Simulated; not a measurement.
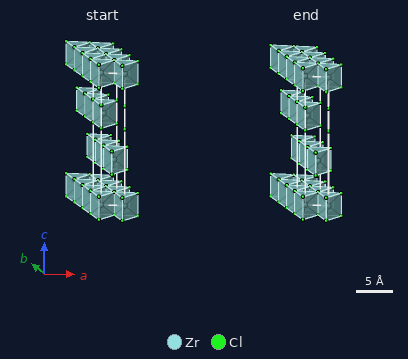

The structure of solid ZrCl$_{2}$ (set up in R3m) before (left) and after (right) a relaxation, at one scale.

A polyhedral model of the conventional cell (3 times the calculation's cell), repeated 1 × 3 × 1 with one cell outlined, seen slightly off an axis. Lengths and directions refer to the drawn axes.

Case: cell and atoms relaxed from 1.0 times the given volume.

Level of theory: DFT, LDA, PAW with the program's default frozen-core files, scalar-relativistic. Set-up: plane-wave cutoff 420 eV; k-point mesh 9 × 9 × 9; occupations fermi dirac; smearing width 0.02 eV; no spin polarisation; cell and atoms relaxed; force threshold 0.005 eV/Å; at most 80 steps.

Question: What changed between the two?

Answer: The largest move relative to the cell is that of a Cl atom, 0.027 Å along +c. Largest moves by element: Cl 0.027 Å, Zr 0.002 Å. Cell: a = b 3.382 → 3.334 Å (−1.4 %), c 19.380 → 18.886 Å (−2.6 %). Volume −5.3 %. Near-neighbour distances that change, for instance: Zr–Zr 3.382 → 3.334 Å, Cl–Zr 2.588 → 2.554 Å. The space group stays R3m (No. 160). Over 4 accepted moves (5 points after the start) the energy falls by 10.1 meV per atom. The largest force component goes from 0.34 to 0.00075 eV/Å. Pressure: −3.51 GPa at the start and −0.01 GPa at the end. The SCF was repeated once at an unchanged geometry on a basis and grid sized afresh for the cell, which shifted the energy by 0.1 meV per atom at most.

Time and hardware: the run behind this (3 atoms in its input) took 24 s of wall time on one thread (processor not recorded). Launch command: `dft run input.yaml --threads 1 --pin off --max-ram 3072MiB --backend cpu --events-out ev --progress --plain --runs-dir out`. The program was a development build.
